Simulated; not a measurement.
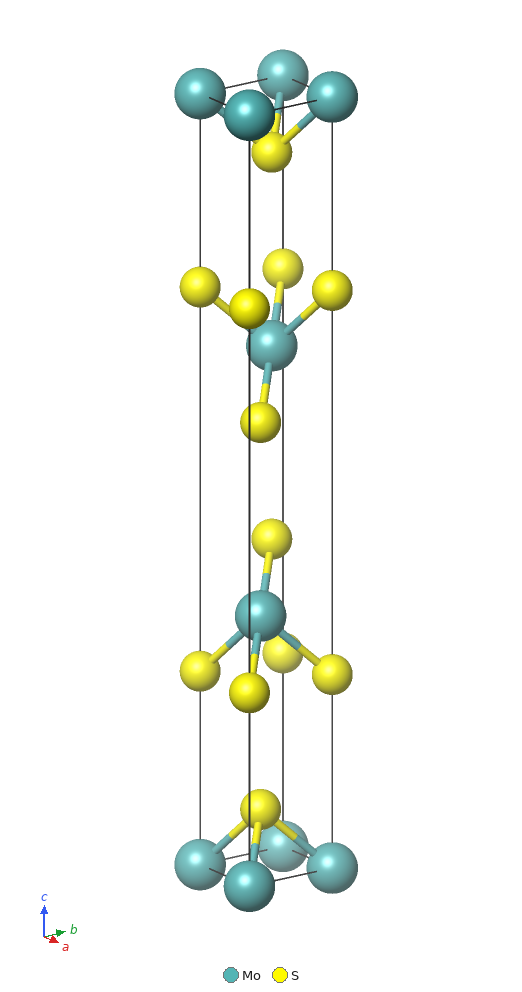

Figure: ball-and-stick view slightly off an axis. The wireframe shows the conventional unit cell. Cell: a = 3.22 Å, b = 3.22 Å, c = 18.86 Å, α = 90.00°, β = 90.00°, γ = 120.00°.

It goes back to a structure as deposited in the Crystallography Open Database. Earlier steps of the study may have refined or changed the cell and positions. The program was used for an electronic-structure calculation on it.

### What structure is drawn here?

This is MoS2. The symmetry is that of R-3m (No. 166), on a rhombohedral (trigonal R) lattice. Type of structure: cadmium chloride (CdCl₂) type. One cell contains 3 Mo, 6 S, 9 atoms in all. Around each Mo lie six S in a distorted octahedral arrangement at about 2.4 Å. S bonds to three Mo in a trigonal pyramidal arrangement at about 2.4 Å. Some metal-metal contacts may not be counted. The contacts within bonding distance build MoS2 layers parallel to (001).

Setup: unnamed code, DFT r2SCAN, scalar-relativistic, plane waves, PAW; cutoff 500 eV, k-points about 0.13 Å⁻¹ apart, Gaussian smearing of 0.1 eV, no spin polarisation.

### Metal or not?

No gap: in this calculation bands cross the Fermi level.

### What net charge does each kind of atom have (Bader)?

Mo +1.41 e; S -0.70 e.

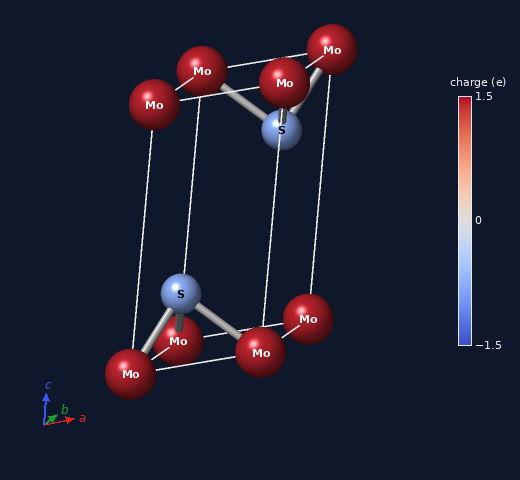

The atoms coloured by those charges. The run's cell of 3 atoms is drawn in a reduced setting, so axes and origin can differ from the first picture.

### Has the structure come to rest?

Yes. All forces vanish to within 0.01 eV/Å. The pressure is 0.0 GPa, close to zero.

A run of the r2SCAN single point behind this (3 atoms in its input) took 3.6 min (wall time) on one thread of Intel Xeon Platinum 8259CL (Skylake/Cascade Lake), with a peak memory of 1.8 GiB. Command: `dft run input.yaml --threads 1 --pin off --max-ram 2560MiB --backend cpu --events-out ev --progress --plain --runs-dir out`. The host was shared, so the time is rough. The program was a development build.
